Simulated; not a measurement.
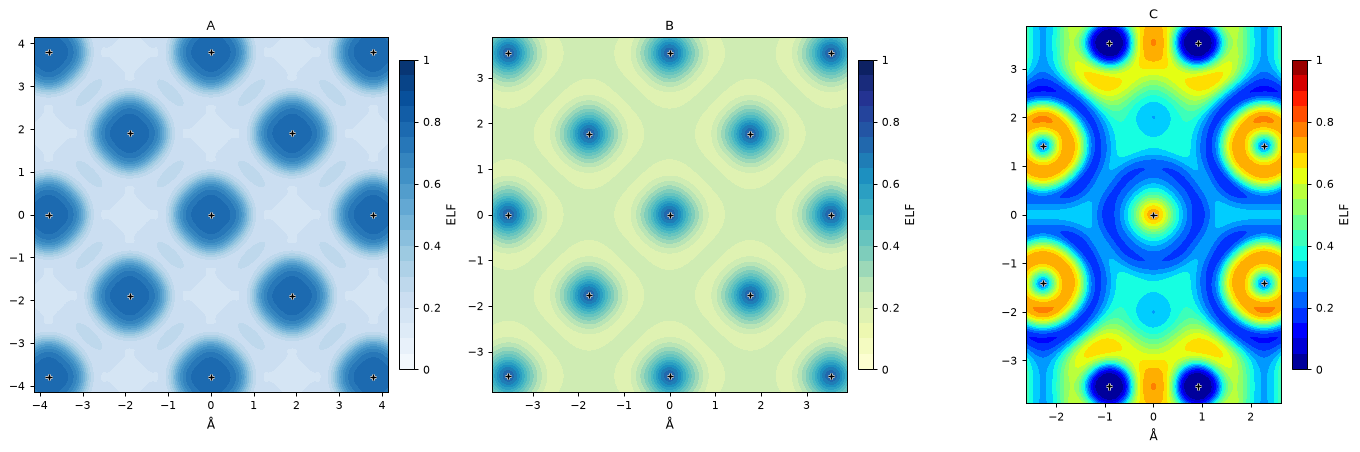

The electron localisation function of 3 systems, each on a plane through atoms (crosses mark nuclei in the plane).

These are results of DFT, PBE, PAW, plane waves, scalar-relativistic, not measurements.

System 1: Rh, the (010) plane of the conventional cell. Space group Fm-3m; computed pressure about 8 GPa in this cell; computed without spin polarisation.

System 2: NiB₂Mo₂, the (100) plane of the conventional cell. Space group Immm; computed pressure about 4 GPa in this cell; the program warned that a starting moment wasn't kept; spin-polarised, but the moments vanished.

```
Ni Mo B
1.0
     3.18000    0.00000    0.00000
     0.00000    4.55000    0.00000
     0.00000    0.00000    7.07000
Ni Mo B
2 4 4
Cartesian
  0.0000 0.0000 0.0000
  1.5900 2.2750 3.5350
  1.5900 0.0000 2.1210
  0.0000 2.2750 5.6560
  0.0000 2.2750 1.4140
  1.5900 0.0000 4.9490
  0.0000 0.9100 3.5350
  1.5900 3.1850 0.0000
  1.5900 1.3650 0.0000
  0.0000 3.6400 3.5350
```

System 3: Ni, the (010) plane of the conventional cell. Space group Fm-3m; computed pressure about −4 GPa in this cell; computed without spin polarisation.

```
CELL_PARAMETERS angstrom
3.53600 0.00000 0.00000
0.00000 3.53600 0.00000
0.00000 0.00000 3.53600
ATOMIC_POSITIONS crystal
Ni 0.00000 0.00000 0.00000
Ni 0.50000 0.50000 0.00000
Ni 0.50000 0.00000 0.50000
Ni 0.00000 0.50000 0.50000
```

Question: Which map belongs to which system?

Answer: Panel A is system 1, Rh: the plane holds Rh. Rh–Rh (2.68 Å): the ELF is about 0.25 at the midpoint: no shared electron pair shows on this line. Panel B is system 3, Ni: the plane holds Ni. Ni–Ni (2.50 Å): the ELF is about 0.25 at the midpoint: no localised pair shows between them. Panel C is system 2, NiB₂Mo₂: the plane holds Ni, Mo and B. B–B (1.82 Å): the ELF peaks at about 0.75 between the atoms.

Time and hardware: 3 timed runs behind this needed 0.56 to 44 s of wall time each, on 2 threads of Arm Neoverse V1 or Intel Xeon 6975P-C (Granite Rapids). Launch command: `dft run input.yaml --threads 2 --pin off --max-ram 5120MiB --backend cpu --events-out ev --progress --plain --runs-dir out`. The hosts were shared with other jobs. The program was a development build.
